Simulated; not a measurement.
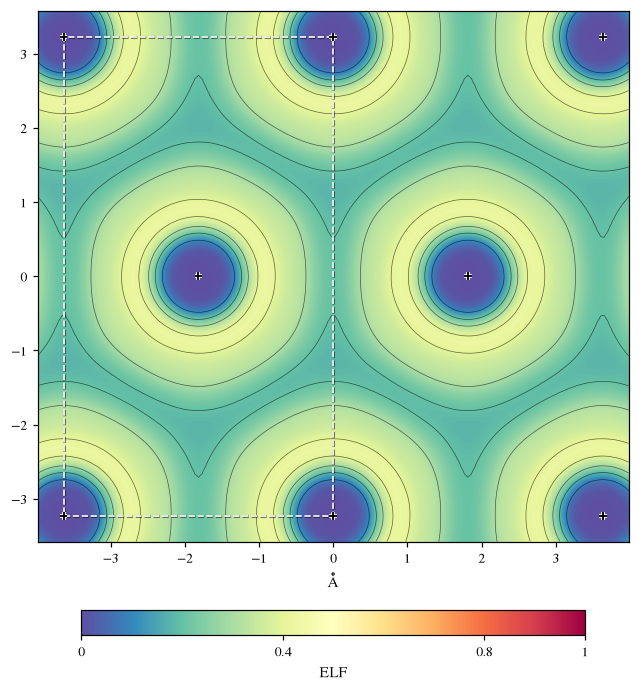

The ELF on a plane through atoms (crosses mark nuclei in the plane).

Method: DFT PBE, scalar-relativistic, plane waves, PAW.

Candidates:
A. Pb, a = 3.63 Å, b = 3.63 Å, c = 5.33 Å, α = 90.00°, β = 90.00°, γ = 90.00°. Space group I4/mmm; changed on purpose from its base cell (strain +0.040 along x and y, +0.080 along z, atoms carried along); computed pressure about −3 GPa in this cell.
B. BaZrO3, a = 4.18 Å, b = 5.91 Å, c = 5.91 Å, α = 90.00°, β = 90.00°, γ = 90.00°. Space group Amm2; changed on purpose from its base cell (atom 3 (O) moved by (-0.225, -0.225) A along y and z); not relaxed (largest force 1.1 eV/Å); computed pressure about 5 GPa in this cell.

### Which system is this?

Candidate A: Pb on the (101̄) plane of the conventional cell, which holds Pb. Pb–Pb (3.63 Å): the ELF is about 0.20 at the midpoint: no shared electron pair shows on this line. Pb–Pb (3.70 Å): the ELF is about 0.20 at the midpoint: no shared electron pair shows on this line.

Timing: of two timed runs behind this (PBE single point), the shorter needed 9.8 s of wall time and the longer 13 s, on one thread of Arm Neoverse V1. The hosts were shared, and the program was a development build.
